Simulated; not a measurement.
# Wannier-function calculation, with input and output: ZnIn₂S₄

- system: ZnIn₂S₄ (R3m, 7 atoms in the cell)
- method: DFT, PBE, plane waves, PAW, no spin polarisation

The structure derives from an entry of the Crystallography Open Database. The geometry comes from this level: r2scan-rvv10.

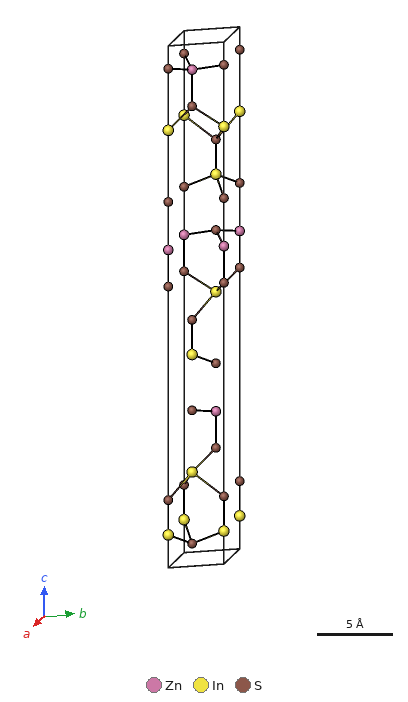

The structure (ball-and-stick view of the cell 3 times as large as that of the calculation, set on its symmetry axes, seen slightly off an axis).

**Input file**
```yaml
crystal:
  lattice:
    - [1.9377109675, 1.1187379487, 12.2228942643]
    - [-1.9377109675, 1.1187379487, 12.2228942643]
    - [0.0, -2.2374758974, 12.2228942643]
  atoms:
    - { symbol: Zn, position: [0.3910430342, 0.3910430342, 0.3910430342] }
    - { symbol: In, position: [0.1618659471, 0.1618659471, 0.1618659471] }
    - { symbol: In, position: [0.9368877327, 0.9368877327, 0.9368877327] }
    - { symbol: S, position: [0.4611316217, 0.4611316217, 0.4611316217] }
    - { symbol: S, position: [0.2990148924, 0.2990148924, 0.2990148924] }
    - { symbol: S, position: [0.8703196752, 0.8703196752, 0.8703196752] }
    - { symbol: S, position: [0.0437370967, 0.0437370967, 0.0437370967] }
kpoints:
  mp_grid: { grid: [6, 6, 6] }
  band_path:
    path:
      - [[0.0, 0.0, 0.0], [-0.5, -0.5, -0.5], [-0.5, -0.1722515920004, -0.8277484079996]]
      - [[-0.1722515920004, 0.1722515920004, -0.5], [6.58604937428e-16, 1.638519869781e-16, -0.5], [0.0, 0.0, 0.0], [9.173896330698e-16, 0.3361257960002, -0.3361257960002]]
      - [[-0.3361257960002, 1.15666995192e-16, -0.6638742039998], [-0.5, 4.498800227061e-17, -0.5], [0.0, 0.0, 0.0]]
    npoints: 10
hamiltonian:
  xc: pbe
scf:
  occupations: { method: fixed }
  n_extra_bands: 16
output:
  forces: false
  stress: false
  eigenvalues: true
  wannier:
    kmesh: [6, 6, 6]
    projections: [{ species: S, l: s, shell: 3 }, { species: S, l: p, shell: 3 }]
    minimise: true
    write_hr: true
    conv_tol: 1.0e-08
    max_iter: 1000
    disentanglement: { window: [-7.71, 10.09], frozen_window: [1.58, 7.8] }
  write_density: true
  write_potential: true
  elf: true
  volumetric_format: npy
```

**File wannier.win**
```
! dft wannier90 interface
! projections by site (counted from 0) and shell: 3 3S, 4 3S, 5 3S, 6 3S, 3 3P, 4 3P, 5 3P, 6 3P
! states of the run's bands (counted from 1): 1-35
num_bands = 35
num_wann  = 16
num_iter  = 2000
conv_tol = 1e-8
conv_window = 5
dis_win_min = -7.71
dis_win_max = 10.09
dis_froz_min = 1.58
dis_froz_max = 7.8
dis_num_iter = 10000
guiding_centres = true
ws_search_size = 3 2 2
write_hr = true

begin unit_cell_cart
Ang
        1.937710967501892       1.1187379486989075            12.2228942643
       -1.937710967501892       1.1187379486989075            12.2228942643
                      0.0       -2.237475897397815            12.2228942643
end unit_cell_cart

begin atoms_frac
Zn              0.3910430342             0.3910430342             0.3910430342
In              0.1618659471             0.1618659471             0.1618659471
In              0.9368877327             0.9368877327             0.9368877327
S               0.4611316217             0.4611316217             0.4611316217
S               0.2990148924             0.2990148924             0.2990148924
S               0.8703196752             0.8703196752             0.8703196752
S               0.0437370967             0.0437370967             0.0437370967
end atoms_frac

mp_grid = 6 6 6
```

Launch command:
```bash
dft run input.yaml --threads 4 --pin off --max-ram 5529MiB --backend cpu --events-out ev --progress --plain --runs-dir out
```

**Log**
```
basis.fft_grid_basis auto: the FFT boxes are laid along the combinations [[1, -1, 0], [0, 1, 0], [0, -1, 1]] of the cell's own vectors, 3.875, 12.426 and 3.875 Å long. The dense box has 27×90×27 points. Along the cell's own vectors, as sized, it would have 90×90×90, 11.11 times as many. Of the 6 symmetry operations that the crystal satisfies within crystal.symmetry.tolerance (time reversal apart; of a slab, those that keep its plane) the dense box along the cell's own vectors carries 6, and the one as laid loses 4 of those. basis.fft_grid_basis: typed keeps the cell's own vectors: state it where this run's energies or levels are differenced outside the engine with another run's, or held beside a run that keeps those vectors. Those combinations have planes normal to reciprocal vector 3, as the cell's own vectors have. Each planar average written beside output.write_density, output.write_potential has a row for each plane of the box: 27. The volumetric files lie along those combinations, not along the cell's own vectors: a cube or XSF file states them, and fields.json those of NumPy files.
scf.n_extra_bands = 16 over 31 filled bands (N_el = 62.0): the run solves 47 bands
Engine: dft, aarch64-unknown-linux-gnu
Pseudopotentials: kind: paw
Pseudopotential: Zn, paw, valence charge 12, recommended cutoff 420 eV (normal), Zn.paw
Pseudopotential: In, paw, valence charge 13, recommended cutoff 420 eV (normal), In.paw
Pseudopotential: S, paw, valence charge 6, recommended cutoff 420 eV (normal), S.paw
Functional definition: PBE
  parameter kappa = 0.804
  parameter beta = 0.06672455060314922
  exchange = pbe_x(kappa = kappa, mu = beta*pi^2/3)
  correlation = pbe_c(beta = beta)
Crystal: 7 atoms, lattice volume = 158.980 Å³
Basis set: ecut = 420 eV, 3137 PW (Γ), FFT grids on a1−a2, a2, −a2+a3
Bands: 47, of which v1, the nominal top of the filled ones, is band 31 counted from 1 (30 counted from 0)
Symmetry: 6 space group operations
Space group: R3m (ITA 160), of the structure as read, at distance tolerance 5.4e-5 Å
k-points: 32 of 216 (time reversal used)
Non-local potential: Zn, projectors of the file, l = 0: 2, l = 1: 2, l = 2: 3, l = 3: 1
Non-local potential: In, projectors of the file, l = 0: 2, l = 1: 2, l = 2: 2, l = 3: 2
Non-local potential: S, projectors of the file, l = 0: 2, l = 1: 2, l = 2: 2
PAW form: soft (Blöchl's): semilocal exchange-correlation on the pseudo side does not see the compensation charge
PAW one-centre angular grid: Zn, 590 points (default); XC on 64 Gauss nodes
PAW one-centre angular grid: In, 590 points (default); XC on 64 Gauss nodes
PAW one-centre angular grid: S, 110 points (default); XC on 64 Gauss nodes
Initial density: superposition of atomic densities (neutral atoms: chi_scale 0, normalization atom), corrected by the library's trained network
Initial wavefunctions: pseudopotential atomic-orbital guess
Functional: x = pbe(κ = 0.804, μ = 0.2195149727645171), c = pbe(β = 0.06672455060314922)
SCF iter   1: F=—  HF=-18126.940860 eV  |F-HF|=—  |Δ(HF+E_count)|=         —  Δρ=1.45e-3  dr2=2.71e-2  ethr=1.77e-3  ⟨swp⟩=5.0  Hψ=5212  notcnv=0  defer=443
preconditioner: auto → Resta (q_TF=auto, 2.332 Å⁻¹)  ε∞=3.5  [insulator: Δε(μ)=0.511 eV  Ē_g=14.542 eV  n_scr=44 (ndim 8)  ℏωp=23.2 eV  f_vac=0.031  ε∞_Penn≈3.5]
SCF iter   2: F=—  HF=-18126.936549 eV  |F-HF|=—  |Δ(HF+E_count)|=   4.31e-3  Δρ=8.31e-4  dr2=2.73e-3  ethr=4.38e-5  ⟨swp⟩=2.0  Hψ=2066  notcnv=0  defer=448
SCF iter   3: F=—  HF=-18126.936055 eV  |F-HF|=—  |Δ(HF+E_count)|=   4.94e-4  Δρ=3.61e-4  dr2=6.52e-4  ethr=4.40e-6  ⟨swp⟩=2.0  Hψ=1765  notcnv=0  defer=448
SCF iter   4: F=—  HF=-18126.935980 eV  |F-HF|=—  |Δ(HF+E_count)|=   7.49e-5  Δρ=2.81e-4  dr2=9.37e-5  ethr=1.05e-6  ⟨swp⟩=2.0  Hψ=1739  notcnv=0  defer=448
SCF iter   5: F=—  HF=-18126.935958 eV  |F-HF|=—  |Δ(HF+E_count)|=   2.20e-5  Δρ=9.01e-5  dr2=1.39e-5  ethr=1.51e-7  ⟨swp⟩=2.0  Hψ=1799  notcnv=0  defer=354
SCF iter   6: F=—  HF=-18126.935958 eV  |F-HF|=—  |Δ(HF+E_count)|=   1.08e-7  Δρ=3.18e-5  dr2=1.84e-6  ethr=2.24e-8  ⟨swp⟩=2.0  Hψ=1756  notcnv=0  defer=351
SCF iter   7: F=—  HF=-18126.935959 eV  |F-HF|=—  |Δ(HF+E_count)|=   1.24e-6  Δρ=8.43e-6  dr2=1.27e-7  ethr=2.96e-9  ⟨swp⟩=2.0  Hψ=1788  notcnv=0  defer=354
SCF iter   8: F=-18126.935959 eV  HF=-18126.935959 eV  |F-HF|=1.11e-8  |Δ(HF+E_count)|=   2.12e-7  Δρ=2.90e-6  dr2=1.68e-8  ethr=1.61e-10  ⟨swp⟩=12.5  Hψ=7786  notcnv=0
SCF 1 converged in 8 iterations: F = -18126.935959 eV  dr2 = 1.68e-8
  greatest PAW one-centre occupation: 0.985 electrons in one spin orbital (limit 2), on the In atom at site 1 (counted from 0), in its partial waves of l = 2
NSCF: frozen V_eff on 73 k-points
NSCF: frozen V_eff on 34 k-points
the Wannier pass solved 34 of the 216 points of its mesh, and has the states at the others by symmetry: states obtained by the crystal's operations at points that were solved too leave a residual of 1.87e-13 eV (read by the count's bands and the next), within 5.56e-6 eV
SCF converged after 8 iterations
Free energy (F): -18126.935959 eV
Harris-Foulkes:  -18126.935959 eV  (|F-HF|=1.11e-8)
Internal energy: -18126.935959 eV  (E = F + TS)
E sigma→0 (E₀):  -18126.935959 eV
Fermi energy:    6.783226 eV
--- Per-component energies (eV) ---
  E_band       = -115.614591
  E_kinetic    = 1045.879247
  E_local      = -5191.297709  (includes V_loc(G=0)·N_el)
  E_nonlocal   = 1466.247024
  E_hartree    = 2096.880277
  E_xc         = -954.612389
  E_vxc        = -598.507283  (∫ρ·V_xc dr)
  E_paw        = -12544.498006  (= ΣΔE_a)
  E_vpaw       = -1031.696019  (= ΣTr[D̂ρ^β])
  E_aug_tail   = -0.000307  (compensation charges beyond the density's cutoff)
  E_ewald      = -4045.534096
  E_smearing   = -0.000000  (= −TS)
  E_closure    = 0.000000  (closes the sum)
  Σ components = -18126.935959   (vs F -18126.935959, Δ=0.00e0)
--- Band table (eV; the first three rows and the last of 32) ---
  k-point 0: bands = ["-8.7932", "-8.5779", "-8.5779", "-8.3945", "-8.3945", "-7.9912", "-7.9912", "-7.9813", "-7.8404", "-7.8404", "-7.5246", "-6.8665", "-5.9071", "-5.1715", "0.2471", "0.6843", "0.6843", "0.9562", "1.1585", "1.1585", "2.7384", "3.7011", "4.2859", "4.2859", "4.9950", "4.9950", "5.2825", "5.2825", "6.1823", "6.7829", "6.7829", "7.0731", "8.5858", "9.4794", "10.1636", "11.1792", "11.1792", "11.3381", "11.9549", "11.9549", "13.7379", "13.7379", "14.0100", "14.5254", "14.6958", "14.6958", "16.1378"]
  k-point 1: bands = ["-8.8396", "-8.6274", "-8.5540", "-8.4133", "-8.3919", "-8.1201", "-7.9710", "-7.9215", "-7.8578", "-7.8358", "-7.2060", "-6.6574", "-5.6673", "-5.0254", "0.3351", "0.6925", "0.7429", "0.9854", "1.1289", "1.1578", "2.3509", "3.1510", "3.6444", "3.9694", "4.1254", "4.5054", "4.6033", "5.3844", "5.5294", "6.2770", "6.4222", "8.0499", "8.9674", "10.1238", "10.6143", "11.0282", "11.5632", "11.6074", "12.1892", "12.5693", "13.2222", "13.6505", "13.9339", "14.4565", "14.4667", "15.0628", "15.2747"]
  k-point 2: bands = ["-8.9646", "-8.6454", "-8.5151", "-8.4375", "-8.3763", "-8.2986", "-7.9454", "-7.8969", "-7.8356", "-7.8107", "-6.5162", "-6.1423", "-5.2278", "-4.7272", "0.1182", "0.7609", "0.8625", "0.8961", "1.0665", "1.1666", "1.2697", "2.0976", "2.9079", "3.2315", "3.4304", "3.8852", "3.9108", "4.8781", "5.2926", "5.8184", "6.1682", "8.1062", "8.4660", "9.6575", "10.9174", "11.1789", "12.0418", "12.0846", "12.5767", "13.2060", "13.4315", "13.8529", "14.3743", "15.0777", "15.2612", "15.7088", "15.9256"]
  k-point 31: bands = ["-8.7933", "-8.5779", "-8.5779", "-8.3945", "-8.3945", "-7.9912", "-7.9912", "-7.9811", "-7.8404", "-7.8404", "-7.5180", "-6.8908", "-5.8570", "-5.2083", "0.2090", "0.6843", "0.6843", "1.1585", "1.1585", "1.1952", "2.1918", "4.2845", "4.2845", "4.4497", "5.0028", "5.0028", "5.2755", "5.2755", "5.3987", "6.7832", "6.7832", "7.7072", "8.3948", "9.5483", "9.9578", "11.1970", "11.1970", "11.3893", "11.9127", "11.9127", "13.7970", "13.7970", "14.0114", "14.6185", "14.7772", "14.7772", "16.0354"]
Wannier search: line search 1 of at most 1000: gauge-dependent spread (as the search counts it) 15.0276633 Å², largest recent change 8.4e0 Å² and fall left 3.4e-1 Å² against conv_tol 1.0e-8 Å², 0 stops escaped
Wannier search: line search 100 of at most 1000: gauge-dependent spread (as the search counts it) 7.7212267 Å², largest recent change 4.4e-3 Å² and fall left 6.5e-2 Å² against conv_tol 1.0e-8 Å², 0 stops escaped
Wannier search: line search 200 of at most 1000: gauge-dependent spread (as the search counts it) 7.5321866 Å², largest recent change 7.6e-3 Å² and fall left 8.1e-1 Å² against conv_tol 1.0e-8 Å², 0 stops escaped
Wannier search: line search 300 of at most 1000: gauge-dependent spread (as the search counts it) 6.3443173 Å², largest recent change 2.4e-2 Å² and fall left 7.8e-3 Å² against conv_tol 1.0e-8 Å², 0 stops escaped
WARN: [file] by an estimate from the overlaps, the levels of the selected subspace lie 0.052 eV from the frozen bands on average, midway between mesh points. Up to 0.02 eV counts as a good interpolation. More projections, another frozen window or a finer output.wannier.kmesh can bring them closer
```

**File rho_z.tsv**
```
# z_ang	rho[e/angstrom^3]
# format = dft-planar-average/11
# lattice	1.937710968	1.118737949	12.222894264
# lattice	-1.937710968	1.118737949	12.222894264
# lattice	0.000000000	-2.237475897	12.222894264
# sites	7
# site	30	0.000000000	0.000000000	14.339032979
# site	49	0.000000000	0.000000000	5.935411069
# site	49	0.000000000	0.000000000	34.354439083
# site	16	0.000000000	0.000000000	16.909089162
# site	16	0.000000000	0.000000000	10.964482240
# site	16	0.000000000	0.000000000	31.913476098
# site	16	0.000000000	0.000000000	1.603781725
0.000000	4.895538e-1
0.460222	4.937741e-1
0.920444	5.011884e-1
1.380667	5.111149e-1
1.840889	5.151054e-1
2.301111	5.046691e-1
2.761333	4.812759e-1
3.221555	4.620069e-1
3.681777	4.723189e-1
4.142000	5.193893e-1
4.602222	5.629949e-1
5.062444	5.417720e-1
5.522666	4.482813e-1
5.982888	3.375979e-1
6.443110	2.571653e-1
6.903333	2.124242e-1
7.363555	1.899870e-1
7.823777	1.800579e-1
8.283999	1.799948e-1
8.744221	1.907255e-1
9.204443	2.141498e-1
9.664666	2.514876e-1
10.124888	3.015470e-1
10.585110	3.591007e-1
11.045332	4.144787e-1
11.505554	4.568540e-1
11.965776	4.806066e-1
```

**File v_z.tsv**
```
# z_ang	v_es[eV]	v_tot[eV]
# format = dft-planar-average/11
# xc	pbe
# density_cutoff_ev	1680
# datasets	Zn=:simpson_from_first_knot:soft	In=:simpson_from_first_knot:soft	S=:simpson_from_first_knot:soft
# lattice	1.937710968	1.118737949	12.222894264
# lattice	-1.937710968	1.118737949	12.222894264
# lattice	0.000000000	-2.237475897	12.222894264
# sites	7
# site	30	0.000000000	0.000000000	14.339032979
# site	49	0.000000000	0.000000000	5.935411069
# site	49	0.000000000	0.000000000	34.354439083
# site	16	0.000000000	0.000000000	16.909089162
# site	16	0.000000000	0.000000000	10.964482240
# site	16	0.000000000	0.000000000	31.913476098
# site	16	0.000000000	0.000000000	1.603781725
0.000000	1.655748e0	-8.777526e0
0.460222	1.569027e0	-9.099537e0
0.920444	1.619945e0	-9.183969e0
1.380667	1.674856e0	-9.148565e0
1.840889	1.687682e0	-9.071696e0
2.301111	1.749233e0	-8.944350e0
2.761333	1.877033e0	-8.780924e0
3.221555	1.980466e0	-8.607529e0
3.681777	2.059579e0	-8.369836e0
4.142000	2.222399e0	-7.966773e0
4.602222	2.575339e0	-7.320438e0
5.062444	3.142181e0	-6.431114e0
5.522666	3.872557e0	-5.373958e0
5.982888	4.679553e0	-4.244123e0
6.443110	5.473081e0	-3.112074e0
6.903333	6.181824e0	-2.061187e0
7.363555	6.773174e0	-1.191038e0
7.823777	7.193111e0	-6.265778e-1
8.283999	7.284232e0	-5.287785e-1
8.744221	6.970679e0	-9.354233e-1
9.204443	6.385064e0	-1.724774e0
9.664666	5.693000e0	-2.727565e0
10.124888	4.933707e0	-3.839190e0
10.585110	4.118220e0	-4.999945e0
11.045332	3.288883e0	-6.163149e0
11.505554	2.539860e0	-7.251440e0
11.965776	1.975255e0	-8.154459e0
```

**File wannier.spreads.toml**
```
omega_i_ang2 = 35.781927702193116
omega_d_ang2 = 0.09803836922144944
omega_od_ang2 = 5.506122974483867
omega_total_ang2 = 41.38608904589843
least_projectability = 0.018980594063492815
b_vectors_match_mmn = true
n_iter = 325
converged = true
rejected_fitted_steps = 25
dis_converged = true
dis_n_iter = 1347
dis_n_moved = 0
dis_level_miss = 0.05175451720202012

[[wannier]]
r = [0.00000031368733817029166, 0.00000002820826702777682, 32.741275299508374]
spread = 2.0566111344501223

[[wannier]]
r = [0.00000007632348362718161, -0.000000041405914088457596, 11.257920945724493]
spread = 2.15077315368778

[[wannier]]
r = [0.000000013117968690305573, 0.000000005418859453538636, 16.135647402816115]
spread = 2.4347581149928033

[[wannier]]
r = [0.6585115784837209, 0.38019188371758267, 10.564880035239613]
spread = 2.4740953133875507

[[wannier]]
r = [0.00000004613222461946964, -0.7603837061645685, 10.564880031651741]
spread = 2.4740953378201596

[[wannier]]
r = [-0.6585117120721942, 0.38019186923986453, 10.564880135874734]
spread = 2.474095620621469

[[wannier]]
r = [-0.7535602876171682, -0.4350682641351271, 1.8714005526754685]
spread = 2.5617928857065566

[[wannier]]
r = [0.7535603106356511, -0.43506822238908255, 1.8714005573378978]
spread = 2.5617928899591513

[[wannier]]
r = [-0.000000024827509868738995, 0.8701364832588169, 1.8714005639619422]
spread = 2.561792893526378

[[wannier]]
r = [0.43366647257333824, -0.2503775539740065, 31.67702980861844]
spread = 2.66580909194181

[[wannier]]
r = [-0.0000002977281095587226, 0.5007549548755863, 31.677030141857756]
spread = 2.6658092870792416

[[wannier]]
r = [-0.43366652576026005, -0.2503774317913915, 31.677030603956258]
spread = 2.665809550257677

[[wannier]]
r = [0.0000000013919273598246063, 0.0000000032703072312381913, 1.4163024624052682]
spread = 2.757443542012365

[[wannier]]
r = [0.5043963552857282, 0.2912137018225965, 17.244005390869347]
spread = 2.9604699853906595

[[wannier]]
r = [0.0000002633061237311424, -0.5824268997067548, 17.2440053475224]
spread = 2.960470108454899

[[wannier]]
r = [-0.5043966367515651, 0.2912131907641634, 17.24400533819527]
spread = 2.9604701365888673

[[curvature_check]]
after_line_search = 325
omega_tilde_before_ang2 = 5.604161343705317
krylov_steps = 29
lowest_ritz_value_ang2 = 0.07026735027207004
residual_ang2 = 4.610505925988292e-10
settled = true
outcome = "no-negative-curvature"
```

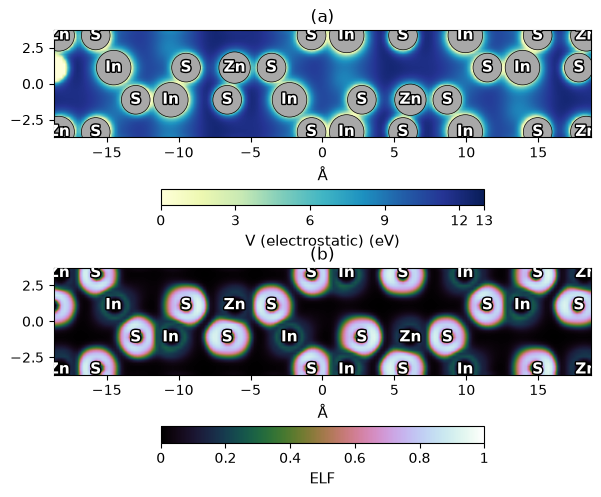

(a) electrostatic potential (local pseudopotential plus Hartree) felt by an electron; (b) electron localisation function on the (110) plane of the conventional cell. Grey discs, where drawn, cover atomic cores. The section cuts through Zn, In and S sites. Zn–S (2.30 Å): the ELF is about 0.55 at the midpoint. In–S (2.44 Å): the ELF is about 0.45 at the midpoint. In–S (2.56 Å): the ELF is about 0.45 at the midpoint. Zn–S (2.57 Å): the ELF peaks at about 0.90 in the valence shell of S, 0.9 Å from its nucleus, and drops to about 0.15 between the two atoms, which marks a largely ionic contact. In–S (2.71 Å): the ELF peaks at about 0.90 in the valence shell of S, 0.8 Å from its nucleus, and drops to about 0.15 between the two atoms. Outside the cores the potential energy rises away from the atoms and is highest about 2.3 Å from the nearest atoms; outside the discs it spans about 12 eV, and its zero is arbitrary. Core electrons are frozen (PAW), so the fields are smoothed inside the atomic spheres.

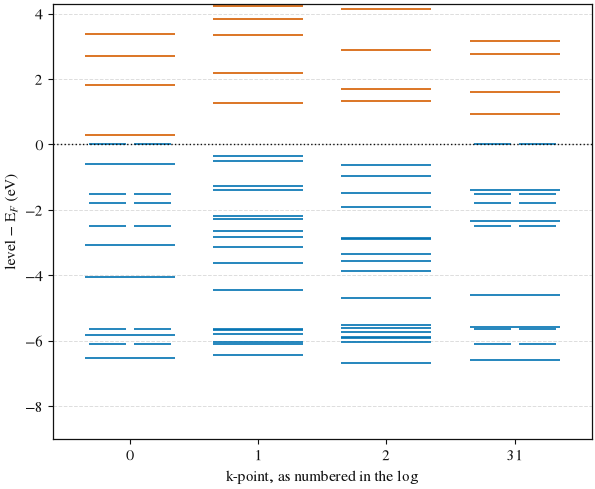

Kohn–Sham levels near the Fermi level (dotted) at the few k-points that the log prints; levels within 0.02 eV of each other stand side by side. Among these points the highest filled and lowest empty levels are 0.29 eV apart, which is the gap on the mesh.

**Key numbers**

- outcome: converged
- space group (tolerance 0.01 Å): R3m (160)
- electrons treated: 62
- free energy: −18126.9360 eV
- total spread of the Wannier functions: 41.386 Å²
- Fermi energy: 6.783 eV
- gap on the k-point mesh: 0.29 eV
- hardware: 4 threads of Arm Neoverse N1, 24 GiB of memory available, shared host
- wall time: 53 s (CPU time 3.2 min)
- peak memory: 0.92 GiB

**Notes**

Settings chosen away from the usual ones: windows.
